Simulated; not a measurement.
```
Co
1.0
     2.48736    0.00000    0.00000
    -1.24368    2.15412    0.00000
     0.00000    0.00000    4.06329
Co
2
Direct
  0.33333 0.66667 0.74014
  0.66667 0.33333 0.25986
```

Space group P-3m1; a cell that goes back to a database of computed crystals (as listed there, or changed since), not necessarily the ambient phase; not relaxed (largest force 0.5 eV/Å); computed pressure about −11 GPa in this cell.

Computed with Kohn-Sham DFT of a periodic cell, PBEsol, built-in PAW.

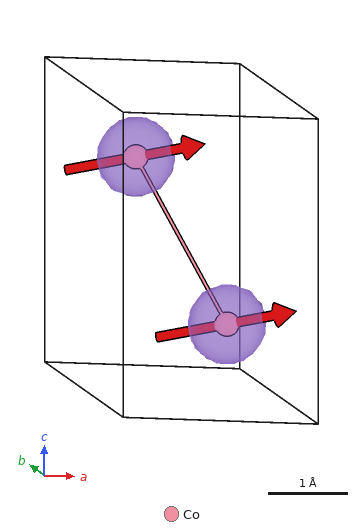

Co. Isosurface of the size of the magnetisation density at 0.8 e/Å³ (purple), with the spin moments of the magnetic sites as arrows; seen slightly off an axis.

Question: How are the spin moments arranged, and how large are they?

Answer: Spin moments: Co 1.6 μB. All point the same way (ferromagnetic).

The PBEsol single point behind this (2 atoms in its input) took 18 s of wall time on 2 threads of Arm Neoverse V2, with a peak memory of 0.35 GiB. The host was shared, so the time is rough. The program was a development build.
